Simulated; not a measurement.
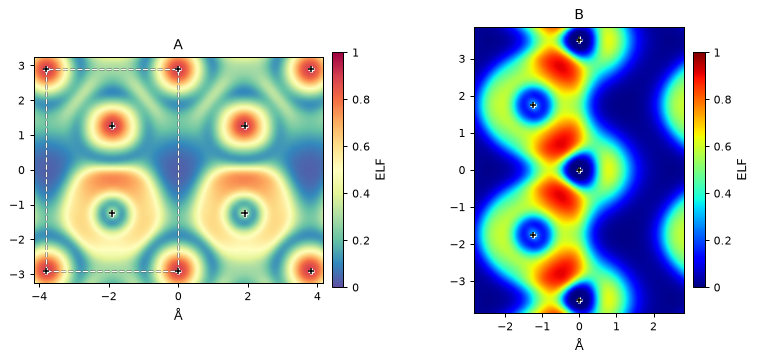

The ELF of 2 systems, each on a plane through atoms (crosses mark nuclei in the plane).

All numbers below come from DFT r2SCAN, scalar-relativistic, plane waves, PAW.

System 1: BAs, the (011) plane of the conventional cell. Space group F-43m; changed on purpose from its base cell (strain +0.040 along x and y, +0.040 along z, atoms carried along); computed pressure about −13 GPa in this cell.

```
B As
1.0
     4.96808    0.00000    0.00000
     0.00000    0.00000   -4.96808
     0.00000    4.96808    0.00000
B As
4 4
Direct
  0.50000 0.50000 0.00000
  0.00000 0.50000 0.50000
  0.00000 0.00000 0.00000
  0.50000 0.00000 0.50000
  0.75000 0.75000 0.25000
  0.25000 0.75000 0.75000
  0.25000 0.25000 0.25000
  0.75000 0.25000 0.75000
```

System 2: Fe$_{2}$As, the (010) plane of the conventional cell. Space group P4/nmm; spin-polarised.

```
Fe As
1.0
     3.80759    0.00000    0.00000
     0.00000    3.80759    0.00000
     0.00000    0.00000    5.80282
Fe As
4 2
Direct
  0.00000 0.00000 0.00000
  0.50000 0.50000 0.00000
  0.00000 0.50000 0.28068
  0.50000 0.00000 0.71932
  0.00000 0.50000 0.71639
  0.50000 0.00000 0.28361
```

Question: Match each panel to its system.

Answer: Panel A is system 2, Fe$_{2}$As: the plane holds Fe and As. Fe–Fe (2.51 Å): the ELF is about 0.35 at the midpoint. Panel B is system 1, BAs: the plane holds B and As. B–As (2.15 Å): the ELF peaks at about 0.90 between the atoms, as expected for a shared electron pair.

Wall time of the runs: r2SCAN single point (2 atoms), 15 s on one thread; r2SCAN cell relaxation (6 atoms), 27 min on 2 threads. They ran on AMD EPYC (Zen 3). Launch command of the longer: `dft run input.yaml --threads 2 --pin off --max-ram 5120MiB --backend cpu --events-out ev --progress --plain --runs-dir out`. The times give a sense of scale, and aren't a controlled comparison. The hosts were shared with other jobs. The program was a development build.
